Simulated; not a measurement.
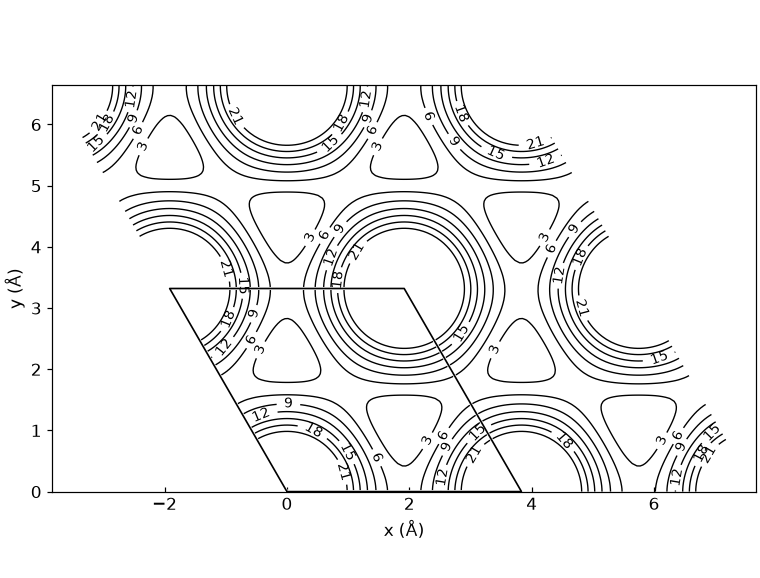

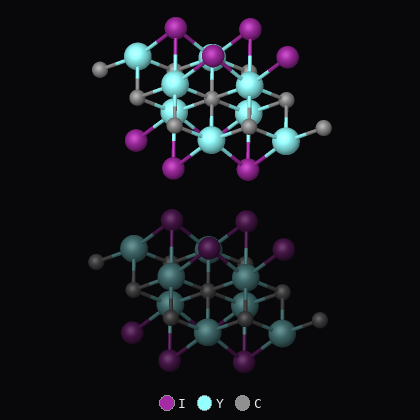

Energy landscape of a bilayer of two Y₂CI₂ sheets (10 atoms in the cell). 
- The upper layer of a bilayer is slid over the lower one; relaxed at each slide: nothing; the origin of the map has I6 above I5; the distance between the facing planes is held at 3.98 Å.
- Places are given modulo a cell vector. The map is drawn in real space over the plane of the slide.
- Grid: 6 × 6 points; 10 points were computed and 26 follow by symmetry.
- Energies: mJ/m², counted from the lowest grid point.
- At a held distance the lowest stacking need not be the one that binds best once the distance relaxes.
- Theory: DFT PBE+D3(BJ), scalar-relativistic, plane waves, PAW. Settings: cutoff 420 eV, k-mesh 9×9×1, gaussian smearing 0.05 eV, no spin polarisation.

In the figure: contour lines labelled in mJ/m² (none above 21), the outline of one cell of the 2 × 2 shown. Between grid points the surface is interpolated. The second picture is the structure at the lowest point; the lower layer is drawn fainter.

Question: What does the map say about the system?

Answer: The lowest grid point is at (4/6, 2/6) of the cell vectors. There is a further well near (2/6, 4/6) of the cell vectors (0.6 mJ/m² above the lowest at that grid point). The highest grid point, (0/6, 0/6) of the cell vectors, lies 39.7 mJ/m² above the lowest. On the interpolated surface the easiest way out of the lowest well to the well at (2/6, 4/6) of the cell vectors passes a barrier of about 4.3 mJ/m². Facing atoms of the upper layer at the lowest point: I above Y of a deeper plane, the Y behind them above I; at the highest: I above I, the Y behind them above C.

Each point was launched as `dft run input.yaml --threads 1 --pin off --max-ram 3072MiB --backend cpu --events-out ev --progress --plain --runs-dir out`. The whole map (10 points run) took 14 min on 1 thread of Arm Neoverse V2 (shared host).
